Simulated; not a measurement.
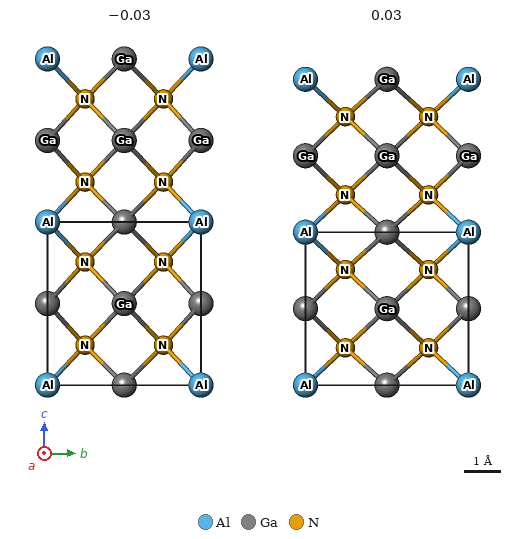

Solid AlGa3N4 (set up in P-43m), under biaxial strain in the a–b plane (c and atoms relaxed), with energies (extrapolated to zero smearing) counted from the relaxed crystal, which is the row at zero. The picture shows the first and the last member. Style: ball-and-stick. Shown: the cell of the calculation, repeated 1 × 1 × 2 with one cell outlined, along the a axis.

Computed with an electronic-structure code: DFT r2SCAN, scalar-relativistic, plane waves, PAW. (plane-wave cutoff 500 eV; k-point mesh 6 × 6 × 6; occupations gaussian; smearing width 0.02 eV; no spin polarisation; force threshold 0.008 eV/Å)

| strain | energy (meV/atom) | a (Å) | c (Å) | band gap (eV) |
| --- | --- | --- | --- | --- |
| −0.03 | 18.89 | 4.331 | 4.602 | 2.93 |
| −0.015 | 4.55 | 4.398 | 4.535 | 2.87 |
| 0.0 | 0.00 | 4.465 | 4.465 | 2.82 |
| 0.015 | ? | ? | ? | ? |
| 0.03 | 16.20 | 4.599 | 4.315 | 2.46 |

Estimate the missing row from the others, and compare with the calculation.

Answer. A parabola through three neighbouring rows (−0.015, 0.0, 0.03) gives, with Lagrange weights, (−0.3333)(4.55) + (1.0000)(0.00) + (0.3333)(16.20) = 3.88 meV/atom. The calculation gives 4.21 meV/atom (a = 4.532 Å, c = 4.392 Å). The estimate is 0.33 meV/atom too low. For the gap a parabola through the rows −0.015, 0.0, 0.03 gives 2.68 eV, and the calculation 2.63 eV (semilocal gaps, lower than measured ones as a rule). From the first member to the last: Ga–N 1.930 → 1.965 Å, Al–N 1.874 → 1.910 Å.

The whole series:

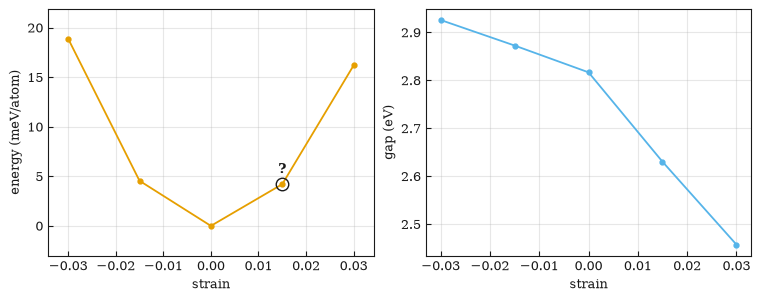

Wall time of the runs with 8 atoms in the input, where recorded: r2SCAN single point, 15 s; r2SCAN cell relaxation (4 runs), 1.9 to 2.2 min each. They ran on 2 threads of Intel Xeon at 2.5 GHz (Skylake/Cascade Lake). Launch command: `dft run input.yaml --threads 2 --pin off --max-ram 5120MiB --backend cpu --events-out ev --progress --plain --runs-dir out`. The times give a sense of scale, and aren't a controlled comparison. The hosts were shared with other jobs. The program was a development build.
